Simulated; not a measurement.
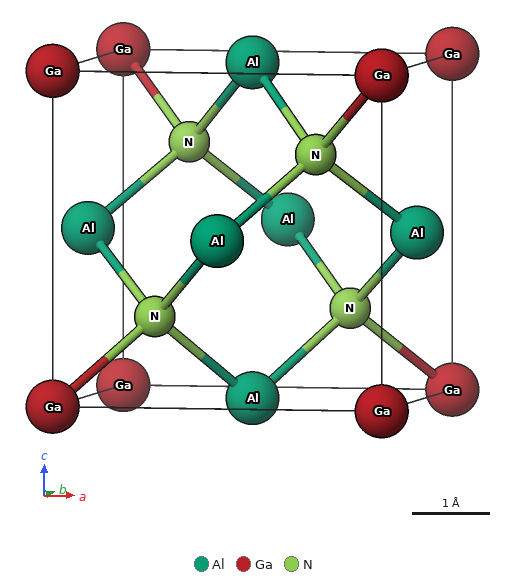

Normal modes of solid Al3GaN4, at the zone centre. Style: ball-and-stick. Shown: the cell of the calculation, from a free direction.

Method: DFT r2SCAN, scalar-relativistic, plane waves, PAW. Settings: plane-wave cutoff 500 eV; k-point mesh 6 × 6 × 6; occupations gaussian; smearing width 0.05 eV; no spin polarisation.

Frequencies are those without the non-analytic (LO–TO) term.

List the optical modes.

The calculation's cell holds 8 atoms, so there are 21 optical modes, in 8 levels. The optical modes span 4T₂ + 2T₁ + A₁ + E. No level is unstable.

```
level  symmetry  frequency (cm⁻¹)                    activity
    1        T₂               254  infrared- and Raman-active
    2        T₁               346                      silent
    3        T₂               535  infrared- and Raman-active
    4        T₂               623  infrared- and Raman-active
    5        T₁               668                      silent
    6        T₂               671  infrared- and Raman-active
    7        A₁               708                Raman-active
    8         E               724                Raman-active
```

The displacement patterns (one member of each degenerate set), 6 of the levels:

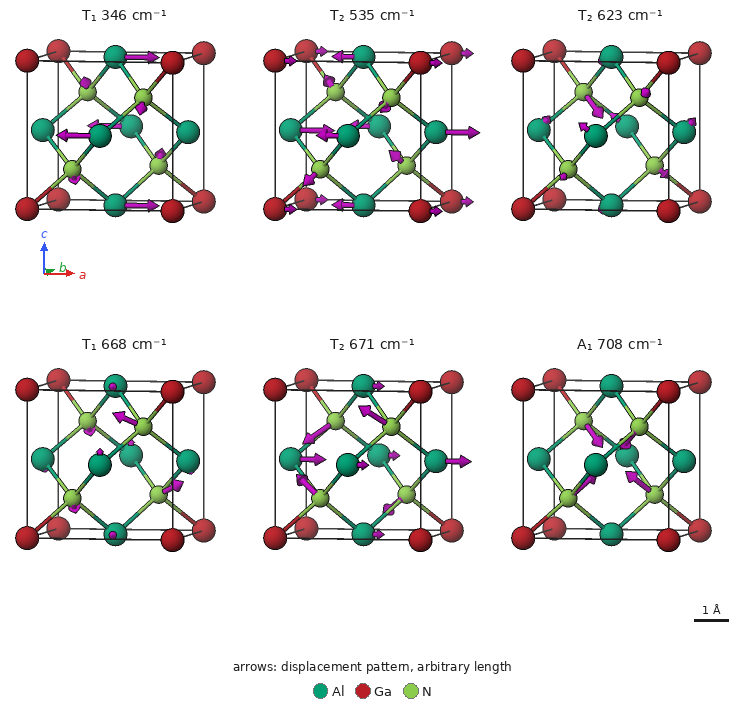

Timing: a run of the r2SCAN phonon calculation behind this took 2.3 min of wall time on 2 threads of Intel Xeon Platinum 8259CL (Skylake/Cascade Lake), with a peak memory of 1.1 GiB. Command: `dft run input.yaml --threads 2 --pin off --max-ram 5120MiB --backend cpu --events-out ev --progress --plain --runs-dir out`. The host was shared, so the time is rough. The program was a development build.
